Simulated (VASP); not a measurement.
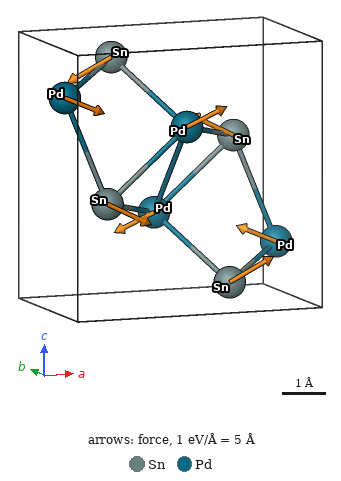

Starting geometry of solid SnPd (set up in Pnma) with the computed forces as orange arrows. A ball-and-stick model of the cell of the calculation, seen slightly off an axis.

The run lets cell and atoms move.

Computed with VASP 6.6.1, Kohn-Sham DFT of a periodic cell, r2SCAN, VASP PAW PBE potentials, recommended.

Input file:
```
SYSTEM = SnPd
ALGO     = Normal         ! electronic algorithm
EDIFF    = 1E-6           ! SCF threshold, eV
EDIFFG   = -0.01          ! ionic threshold
ENCUT    = 600            ! plane-wave cutoff, eV
IBRION   = 2              ! ionic algorithm
ISIF     = 3              ! what is computed and relaxed
ISMEAR   = 1              ! smearing method
KPAR     = 4            
LASPH    = .TRUE.         ! aspherical terms in the spheres
LCHARG   = .FALSE.        ! write CHGCAR
LMIXTAU  = .TRUE.       
LREAL    = .FALSE.        ! projectors in reciprocal space
LWAVE    = .FALSE.        ! write WAVECAR
METAGGA  = R2SCAN         ! meta-GGA
NELM     = 80             ! most SCF steps
NSW      = 90             ! ionic steps
PREC     = Accurate       ! precision mode
SIGMA    = 0.1            ! smearing width, eV
```

Run as
```bash
cat potpaw_PBE.64/Sn_d/POTCAR potpaw_PBE.64/Pd/POTCAR > POTCAR
mpirun -np 4 vasp_std > vasp.out
```

**What follows when this structure is relaxed?**

It isn't relaxed: the largest force vector, on Sn atoms, is 0.25 eV/Å. The final displacements follow the starting forces only in part (cosine between the two patterns 0.80). The energy falls by 15.6 meV per atom in 12 geometry steps. Largest force component: 0.22 eV/Å at the start, 0.0049 eV/Å at the end. Pressure: 4.60 GPa at the start and 0.00 GPa at the end. The largest moves relative to the cell, 0.060 Å, are those of Sn atoms. By element the largest moves are Sn 0.060 Å, Pd 0.057 Å. The volume changes by +4.0 %, with a 6.130 → 6.142 Å (+0.2 %), b 3.870 → 3.937 Å (+1.7 %), c 6.320 → 6.450 Å (+2.1 %). Some distances before and after: Pd–Pd 3.007 → 3.151 Å, Pd–Sn 2.676 → 2.716 Å, Pd–Sn 2.631 → 2.667 Å, Pd–Sn 2.793 → 2.819 Å. Among the angles between lasting bonds that change: Pd–Sn–Pd 67.5° → 70.8°, Pd–Sn–Pd 88.3° → 90.7°, Pd–Sn–Pd 109.3° → 107.1°. The space group stays Pnma (No. 62). At step 1 the optimiser overshot: the energy rose above the start, and later steps came back.

The r2SCAN cell relaxation behind this (8 atoms in its input) took 76 min (wall time) on 4 MPI ranks of Intel Xeon Platinum 8488C (Sapphire Rapids). The host was shared with other jobs.
